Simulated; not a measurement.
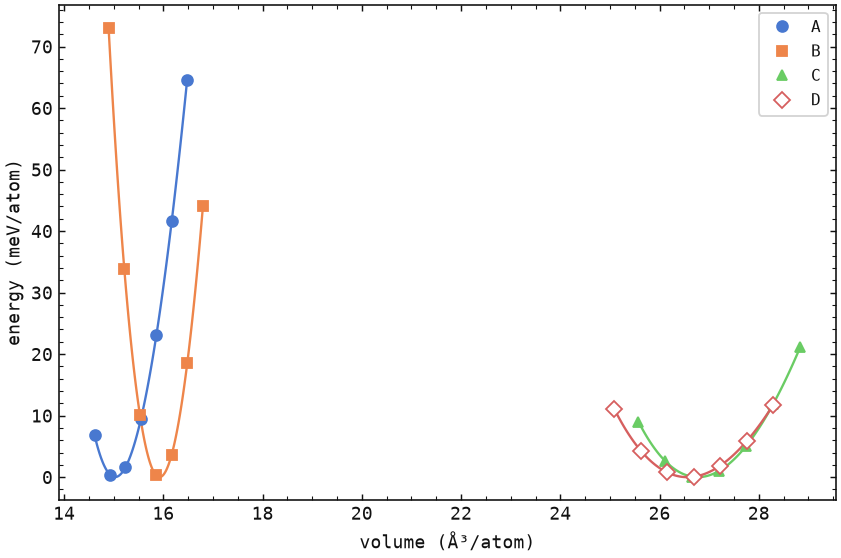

The plot gives the computed energy against volume, with one curve for each element, for In, Pd, Sn and W (all in space group Im-3m (No. 229)). The labels are replaced by letters.

Computed with an electronic-structure code: plane-wave DFT, no spin polarisation; energies at scaled volumes of the given cell, shape and fractions fixed, counted from the fit's minimum, third-order Birch-Murnaghan fit. Level: r2SCAN.

occupations Fermi–Dirac; smearing width 0.05 eV; potentials built-in PAW; wave cutoff 500 eV; density cutoff 2000 eV.

**Which letter stands for which compound?**

A: Pd; B: W; C: Sn; D: In.

Timing: 4 timed runs behind this (r2SCAN equation of state) needed 13 to 61 s of wall time each, on 1 to 2 threads of various AMD EPYC and Intel Xeon processors. The hosts were shared with other jobs. The program was a development build.
